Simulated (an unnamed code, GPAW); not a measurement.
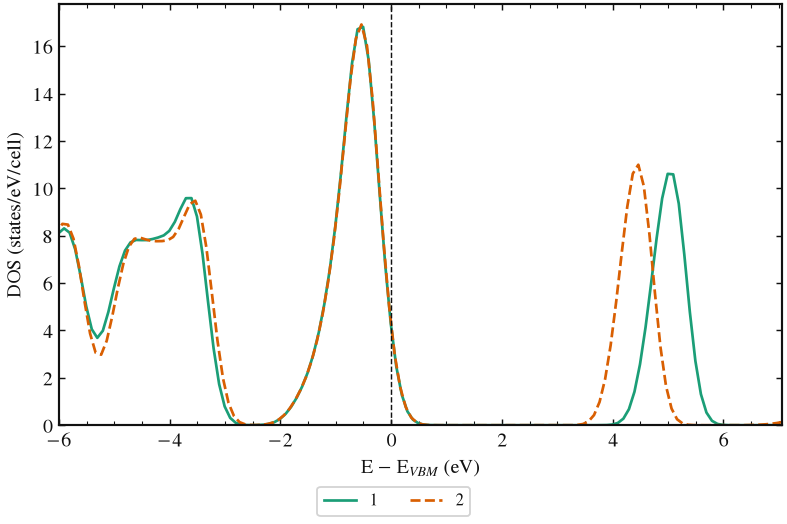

Total densities of states of MgO₂, space group Pa-3 (No. 205), 12 atoms in the cell (cubic a = 4.829 Å), by two methods on the same cell. The DOS curves are built from the levels of the k mesh with Gaussians 0.55 eV wide, which also blur the band edges; ripples of that width can come from the mesh. Each is counted from its own valence-band top.

Which curve is which? The methods: revPBE (GPAW), r2SCAN (unnamed code).

Answer. 1 is r2SCAN (unnamed code); 2 is revPBE (GPAW). r2SCAN (unnamed code) gives a gap of 4.63 eV and revPBE (GPAW) gives a gap of 4.06 eV.

Settings. r2SCAN (unnamed code): unnamed-code PAW, no spin polarisation, no spin-orbit coupling, 6×6×6 k mesh, 500 eV cutoff, Fermi-Dirac smearing of 0.05 eV (unnamed code). revPBE (GPAW): the program's PAW data sets (release 1.2.1) made for this functional, no spin polarisation, no spin-orbit coupling, 6×6×6 k mesh, 800 eV cutoff, Fermi-Dirac smearing of 0.05 eV (GPAW).

Gaps are the smallest over all k points computed. The two runs differ in program as well. The cell is at 0 GPa in r2SCAN (unnamed code) and 10 GPa in revPBE (GPAW). LDA, GGA and most meta-GGA functionals understate gaps. The cell is a database's computed one. r2SCAN (unnamed code): the PAW data sets were made with another functional.

Wall time with 12 atoms in the input: r2SCAN band structure in the unnamed code, 20 s on 4 threads, on Arm Neoverse V1. The hosts were shared, and the unnamed code was a development build.
